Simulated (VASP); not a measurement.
Geometry relaxation, with input and output: YB6 (part 2 of 3)

YB6 (Pm-3m, 7 atoms in the cell); Kohn-Sham DFT of a periodic cell, r2SCAN with rVV10, VASP PAW PBE potentials, recommended, no spin polarisation (VASP 6.6.1); cutoff 520 eV, 10×10×10 k-mesh, Gaussian smearing of 0.1 eV. The structure derives from an entry of the Crystallography Open Database.

Geometry of the input (Å; fractional positions):
```
4.1130  0.0000  0.0000
0.0000  4.1130  0.0000
0.0000  0.0000  4.1130
Y  0.0000  0.0000  0.0000
B  0.2070  0.5000  0.5000
B  0.5000  0.2070  0.5000
B  0.7930  0.5000  0.5000
B  0.5000  0.7930  0.5000
B  0.5000  0.5000  0.2070
B  0.5000  0.5000  0.7930
```

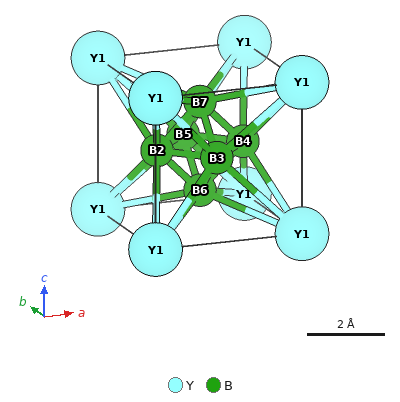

Fig. 1: The structure as given in the input (ball-and-stick view of the cell of the calculation, seen slightly off an axis; atoms are numbered from 1 in the order of the input).

**Parts of OUTCAR, continued**
```
 Subroutine IBZKPT returns following result:
 ===========================================

 Found     56 irreducible k-points:

 Following reciprocal coordinates:
            Coordinates               Weight
  0.000000  0.000000  0.000000      1.000000
  0.100000  0.000000  0.000000      6.000000
  0.200000  0.000000  0.000000      6.000000
  0.300000  0.000000  0.000000      6.000000
  0.400000  0.000000  0.000000      6.000000
  0.500000  0.000000  0.000000      3.000000
  0.100000  0.100000  0.000000     12.000000
  0.200000  0.100000  0.000000     24.000000
  0.300000  0.100000  0.000000     24.000000
  0.400000  0.100000  0.000000     24.000000
  0.500000  0.100000  0.000000     12.000000
  0.200000  0.200000  0.000000     12.000000
  0.300000  0.200000  0.000000     24.000000
  0.400000  0.200000  0.000000     24.000000
  0.500000  0.200000  0.000000     12.000000
  0.300000  0.300000  0.000000     12.000000
  0.400000  0.300000  0.000000     24.000000
  0.500000  0.300000  0.000000     12.000000
  0.400000  0.400000  0.000000     12.000000
  0.500000  0.400000  0.000000     12.000000
  0.500000  0.500000  0.000000      3.000000
  0.100000  0.100000  0.100000      8.000000
  0.200000  0.100000  0.100000     24.000000
  0.300000  0.100000  0.100000     24.000000
 [... further k-points ...]
   k-points           NKPTS =     56   k-points in BZ     NKDIM =     56   number of bands    NBANDS=     18
   number of dos      NEDOS =    301   number of ions     NIONS =      7
   total plane-waves  NPLWV =  32768
   dimension x,y,z NGX =    32 NGY =   32 NGZ =   32
   dimension x,y,z NGXF=    64 NGYF=   64 NGZF=   64
   ions per type =               1   6
   NGX,Y,Z   is equivalent  to a cutoff of  12.93, 12.93, 12.93 a.u.
   NGXF,Y,Z  is equivalent  to a cutoff of  25.87, 25.87, 25.87 a.u.
 SYSTEM =  unknown system
   PREC   = accura    normal or accurate (medium, high low for compatibility)
   ISTART =      0    job   : 0-new  1-cont  2-samecut
   ICHARG =      2    charge: 1-file 2-atom 10-const
   ISPIN  =      1    spin polarized calculation?
   LNONCOLLINEAR =      F non collinear calculations
   LSORBIT =      F    spin-orbit coupling
   LASPH  =      T    aspherical Exc in radial PAW
   ENCUT  =  520.0 eV  38.22 Ry    6.18 a.u.   7.65  7.65  7.65*2*pi/ulx,y,z
   NELM   =     80;   NELMIN=  2; NELMDL= -5     # of ELM steps
   EDIFF  = 0.1E-06   stopping-criterion for ELM
   LREAL  =      F    real-space projection
   EDIFFG = -.2E-02   stopping-criterion for IOM
   NSW    =     80    number of steps for IOM
   IBRION =      2    ionic relax: 0-MD 1-quasi-New 2-CG
   NFREE  =      1    steps in history (QN), initial steepest desc. (CG)
   ISIF   =      3    stress and relaxation
   ISYM   =      2    0-nonsym 1-usesym 2-fastsym
   POTIM  = 0.5000    time-step for ionic-motion
   TEBEG  =    0.0;   TEEND  =   0.0 temperature during run
   PSTRESS=    0.0 pullay stress
   NELECT =      29.0000    total number of electrons
   NUPDOWN=      -1.0000    fix difference up-down
   EMIN   =  10.00;   EMAX   =-10.00  energy-range for DOS
   EFERMI =   0.00;   METHOD = LEGACY
   ISMEAR =     0;   SIGMA  =   0.10  broadening in eV -4-tet -1-fermi 0-gaus
   EFERMI_NEDOS =   21; number of points for ismear=-14 and -15
   IALGO  =     38    algorithm
   IMIX   =      4    mixing-type and parameters
     AMIX     =   0.40;   BMIX     =  1.00
     AMIX_MAG =   1.60;   BMIX_MAG =  1.00
  volume/ion in A,a.u.               =       9.94        67.08
  Fermi-wavevector in a.u.,A,eV,Ry     =   1.222875  2.310899 20.346474  1.495424
  Thomas-Fermi vector in A             =   2.358006
   LORBIT       =      0    0 simple, 1 ext, 2 COOP (PROOUT), +10 PAW based schemes
   METAGGA = R2SCAN    functional components
   LHFCALC =     F    Hartree Fock is set to
   AEXX    =    0.0000 exact exchange contribution
   IVDW_NL    =     2    kernel type
   BPARAM     =11.9500
   IVDW    =     0    specifies the selected vdW correction
   LEPSILON=     F    determine dielectric tensor
   LRPA    =     F    only Hartree local field effects (RPA)
 conjugate gradient relaxation of ions
 non-spin polarized calculation
 Gauss-broadening in eV      SIGMA  =   0.10
  energy-cutoff  :      520.00
  volume of cell :       69.58
 maximum number of plane-waves:      1888
 NGX is ok and might be reduce to    32
   NGX = 15   NGY = 15   NGZ = 15

--------------------------------------- Ionic step        1  -------------------------------------------

 number of electron      29.0000000 magnetization

 Free energy of the ion-electron system (eV)
  ---------------------------------------------------
  ext. energy  EPLUGINS =         0.00000000
  ---------------------------------------------------
  free energy    TOTEN  =       -67.00993462 eV

  energy without entropy =      -67.00521999  energy(sigma->0) =      -67.00757731

------------------------ aborting loop because EDIFF is reached ----------------------------------------

  FORCE on cell =-STRESS in cart. coord.  units (eV):
  Direction    XX          YY          ZZ          XY          YZ          ZX
  --------------------------------------------------------------------------------------
  -------------------------------------------------------------------------------------
  Total       -0.2939799     -0.2939799     -0.2939799      0.0000000     -0.0000000      0.0000000
  in kB       -6.7694292     -6.7694292     -6.7694292      0.0000000     -0.0000000      0.0000000
  external PRESSURE =      -6.7694292 kB  Pullay stress =       0.0000000 kB

 VOLUME and BASIS-vectors are now :
 -----------------------------------------------------------------------------
  energy-cutoff  :      520.00
  volume of cell :       69.58
      direct lattice vectors                 reciprocal lattice vectors
     4.113000000  0.000000000  0.000000000     0.243131534  0.000000000  0.000000000
     0.000000000  4.113000000  0.000000000     0.000000000  0.243131534  0.000000000
     0.000000000  0.000000000  4.113000000     0.000000000  0.000000000  0.243131534

 POSITION                                       TOTAL-FORCE (eV/Angst)
 -----------------------------------------------------------------------------------
      0.00000      0.00000      0.00000         0.000000     -0.000000      0.000000
      0.85139      2.05650      2.05650        -2.274409     -0.000000     -0.000000
      2.05650      0.85139      2.05650         0.000000     -2.274409      0.000000
      3.26161      2.05650      2.05650         2.274409     -0.000000     -0.000000
      2.05650      3.26161      2.05650        -0.000000      2.274409     -0.000000
      2.05650      2.05650      0.85139         0.000000     -0.000000     -2.274409
      2.05650      2.05650      3.26161        -0.000000     -0.000000      2.274409
 -----------------------------------------------------------------------------------
    total drift:                               -0.000000     -0.000000     -0.000000

  FREE ENERGIE OF THE ION-ELECTRON SYSTEM (eV)
  ---------------------------------------------------
  free  energy   TOTEN  =       -67.0099346234 eV

  energy  without entropy=      -67.0052199885  energy(sigma->0) =      -67.00757731

--------------------------------------- Ionic step        2  -------------------------------------------

 number of electron      29.0000000 magnetization

------------------------ aborting loop because EDIFF is reached ----------------------------------------

  FORCE on cell =-STRESS in cart. coord.  units (eV):
  Direction    XX          YY          ZZ          XY          YZ          ZX
  --------------------------------------------------------------------------------------
  -------------------------------------------------------------------------------------
  Total       -0.1859008     -0.1859008     -0.1859008      0.0000000     -0.0000000      0.0000000
  in kB       -4.3068343     -4.3068343     -4.3068343      0.0000000     -0.0000000      0.0000000
  external PRESSURE =      -4.3068343 kB  Pullay stress =       0.0000000 kB

 VOLUME and BASIS-vectors are now :
 -----------------------------------------------------------------------------
  energy-cutoff  :      520.00
  volume of cell :       69.16
      direct lattice vectors                 reciprocal lattice vectors
     4.104666845 -0.000000000  0.000000000     0.243625132 -0.000000000  0.000000000
     0.000000000  4.104666845  0.000000000     0.000000000  0.243625132  0.000000000
    -0.000000000 -0.000000000  4.104666845    -0.000000000 -0.000000000  0.243625132

 POSITION                                       TOTAL-FORCE (eV/Angst)
 -----------------------------------------------------------------------------------
      0.00000      4.10467      0.00000        -0.000000     -0.000000      0.000000
      0.74016      2.05233      2.05233         6.037891     -0.000000     -0.000000
      2.05233      0.74016      2.05233        -0.000000      6.037891      0.000000
      3.36450      2.05233      2.05233        -6.037891     -0.000000      0.000000
      2.05233      3.36450      2.05233        -0.000000     -6.037891     -0.000000
      2.05233      2.05233      0.74016        -0.000000     -0.000000      6.037891
      2.05233      2.05233      3.36450        -0.000000     -0.000000     -6.037891
 -----------------------------------------------------------------------------------
    total drift:                                0.000000     -0.000000      0.000000

  FREE ENERGIE OF THE ION-ELECTRON SYSTEM (eV)
  ---------------------------------------------------
  free  energy   TOTEN  =       -65.9238628762 eV

  energy  without entropy=      -65.9188631413  energy(sigma->0) =      -65.92136301

--------------------------------------- Ionic step        3  -------------------------------------------

 number of electron      28.9999999 magnetization

------------------------ aborting loop because EDIFF is reached ----------------------------------------

  FORCE on cell =-STRESS in cart. coord.  units (eV):
  Direction    XX          YY          ZZ          XY          YZ          ZX
  --------------------------------------------------------------------------------------
  -------------------------------------------------------------------------------------
  Total       -1.3935662     -1.3935662     -1.3935662      0.0000000     -0.0000000      0.0000000
  in kB      -32.1498461    -32.1498461    -32.1498461      0.0000000     -0.0000000      0.0000000
  external PRESSURE =     -32.1498461 kB  Pullay stress =       0.0000000 kB

 VOLUME and BASIS-vectors are now :
 -----------------------------------------------------------------------------
  energy-cutoff  :      520.00
  volume of cell :       69.45
      direct lattice vectors                 reciprocal lattice vectors
     4.110422128 -0.000000000  0.000000000     0.243284015 -0.000000000  0.000000000
     0.000000000  4.110422128  0.000000000     0.000000000  0.243284015  0.000000000
    -0.000000000 -0.000000000  4.110422128    -0.000000000 -0.000000000  0.243284015

 POSITION                                       TOTAL-FORCE (eV/Angst)
 -----------------------------------------------------------------------------------
     -0.00000     -0.00000      4.11042        -0.000000     -0.000000      0.000000
      0.81709      2.05521      2.05521         0.046543     -0.000000      0.000000
      2.05521      0.81709      2.05521        -0.000000      0.046543      0.000000
      3.29333      2.05521      2.05521        -0.046543      0.000000      0.000000
      2.05521      3.29333      2.05521         0.000000     -0.046543      0.000000
      2.05521      2.05521      0.81709        -0.000000     -0.000000      0.046543
      2.05521      2.05521      3.29333         0.000000      0.000000     -0.046543
 -----------------------------------------------------------------------------------
    total drift:                               -0.000000      0.000000     -0.000000

  FREE ENERGIE OF THE ION-ELECTRON SYSTEM (eV)
  ---------------------------------------------------
  free  energy   TOTEN  =       -67.2384334797 eV

  energy  without entropy=      -67.2332326530  energy(sigma->0) =      -67.23583307

--------------------------------------- Ionic step        4  -------------------------------------------

 number of electron      28.9999999 magnetization

------------------------ aborting loop because EDIFF is reached ----------------------------------------

  FORCE on cell =-STRESS in cart. coord.  units (eV):
  Direction    XX          YY          ZZ          XY          YZ          ZX
  --------------------------------------------------------------------------------------
  -------------------------------------------------------------------------------------
  Total       -1.3757599     -1.3757599     -1.3757599      0.0000000      0.0000000      0.0000000
  in kB      -31.7378574    -31.7378574    -31.7378574      0.0000000      0.0000000      0.0000000
  external PRESSURE =     -31.7378574 kB  Pullay stress =       0.0000000 kB

 VOLUME and BASIS-vectors are now :
 -----------------------------------------------------------------------------
  energy-cutoff  :      520.00
  volume of cell :       69.45
      direct lattice vectors                 reciprocal lattice vectors
     4.110473686 -0.000000000  0.000000000     0.243280964 -0.000000000  0.000000000
     0.000000000  4.110473686  0.000000000     0.000000000  0.243280964  0.000000000
    -0.000000000 -0.000000000  4.110473686    -0.000000000 -0.000000000  0.243280964

 POSITION                                       TOTAL-FORCE (eV/Angst)
 -----------------------------------------------------------------------------------
      0.00000      0.00000      0.00000        -0.000000     -0.000000      0.000000
      0.81778      2.05524      2.05524        -0.000488      0.000000      0.000000
      2.05524      0.81778      2.05524         0.000000     -0.000488     -0.000000
      3.29270      2.05524      2.05524         0.000488     -0.000000     -0.000000
      2.05524      3.29270      2.05524        -0.000000      0.000488      0.000000
      2.05524      2.05524      0.81778         0.000000      0.000000     -0.000488
      2.05524      2.05524      3.29270        -0.000000     -0.000000      0.000488
 -----------------------------------------------------------------------------------
    total drift:                                0.000000     -0.000000     -0.000000

  FREE ENERGIE OF THE ION-ELECTRON SYSTEM (eV)
  ---------------------------------------------------
  free  energy   TOTEN  =       -67.2384765929 eV

  energy  without entropy=      -67.2332844746  energy(sigma->0) =      -67.23588053

--------------------------------------- Ionic step        5  -------------------------------------------

 number of electron      29.0000001 magnetization

------------------------ aborting loop because EDIFF is reached ----------------------------------------

  FORCE on cell =-STRESS in cart. coord.  units (eV):
  Direction    XX          YY          ZZ          XY          YZ          ZX
  --------------------------------------------------------------------------------------
  -------------------------------------------------------------------------------------
  Total        0.4903178      0.4903178      0.4903178     -0.0000000      0.0000000     -0.0000000
  in kB       11.5940290     11.5940290     11.5940290     -0.0000000      0.0000000     -0.0000000
  external PRESSURE =      11.5940290 kB  Pullay stress =       0.0000000 kB

 VOLUME and BASIS-vectors are now :
 -----------------------------------------------------------------------------
  energy-cutoff  :      520.00
  volume of cell :       67.76
      direct lattice vectors                 reciprocal lattice vectors
     4.076786367  0.000000000  0.000000000     0.245291244 -0.000000000  0.000000000
     0.000000000  4.076786367  0.000000000    -0.000000000  0.245291244  0.000000000
    -0.000000000 -0.000000000  4.076786367    -0.000000000 -0.000000000  0.245291244

 POSITION                                       TOTAL-FORCE (eV/Angst)
```

The VASP run behind this (7 atoms in its input) needed 5.9 min of wall time on 8 MPI ranks of Intel Xeon 6975P-C (Granite Rapids). Launch command: `mpirun -np 8 vasp_std > vasp.out`. The host was shared with other jobs, which can slow a run.
